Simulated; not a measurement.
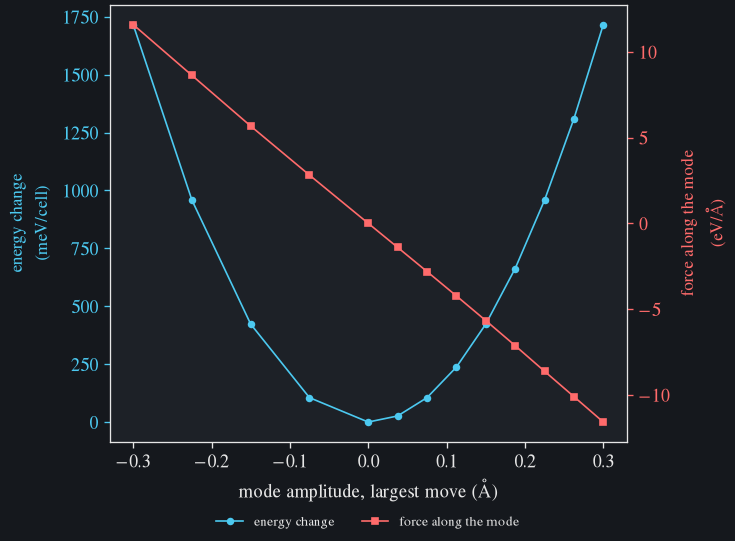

The picture above shows the energy change and force along the mode against mode amplitude for BAs, space group F-43m (No. 216).

Starting cell:
```yaml
crystal:
  lattice:
    - [0.00000, -2.40441, -2.40441]
    - [-2.40441, 0.00000, -2.40441]
    - [2.40441, 2.40441, -4.80882]
  atoms:
    - { symbol: B, position: [0.00000, 0.00000, 0.00000] }
    - { symbol: B, position: [0.50000, 0.50000, 0.50000] }
    - { symbol: As, position: [0.37500, 0.37500, 0.87500] }
    - { symbol: As, position: [0.87500, 0.87500, 0.37500] }
```

Displacement pattern for amplitude 1 (x, y, z for each atom, in the order of the cell):
| atom | x | y | z |
| --- | --- | --- | --- |
| B1 | 0.82 | −0.41 | 0.41 |
| B2 | −0.82 | 0.41 | −0.41 |
| As3 | −0.10 | 0.05 | −0.05 |
| As4 | 0.10 | −0.05 | 0.05 |

Method: a normal mode of the cell frozen into a crystal at growing amplitude, by plane-wave density functional theory with PAW datasets, free energies less that of the undisturbed cell; scalar-relativistic. Level: PBE, no spin polarisation.

wave cutoff 420 eV; k mesh 12×12×10; occupations Gaussian; smearing width 0.05 eV; k shift (0, 0, 0) (mesh steps); start relaxed.

The points at mode amplitude −0.225, −0.075, 0.15 and 0.3 follow from computed ones by symmetry.

> Is the starting structure at a minimum along this coordinate?

Yes: the energy rises on both sides of the starting structure, which is therefore a minimum along this path.

> What does the force along the mode do across the range?

It falls from 11.6 eV/Å at mode amplitude −0.3000 Å to −11.6 eV/Å at 0.3000 Å, and changes sign near 0.000 Å.

> What does the calculation give for the harmonic force constant k (E = k x²/2 near the start)?

37.3 eV/Å².

> What does the calculation give for the phonon wavenumber?

650 cm⁻¹.

Note: gap closes along the scan on a mesh chosen for the insulator.

Timing: 9 of the runs behind this (PBE single point; inputs of 4 atoms) took 11 to 22 s of wall time each (median 18 s), on 2 threads of Intel Xeon 6975P-C (Granite Rapids). Launch command: `dft run input.yaml --threads 2 --pin off --max-ram 5120MiB --backend cpu --events-out ev --progress --plain --runs-dir out`. The hosts were shared, and the program was a development build.
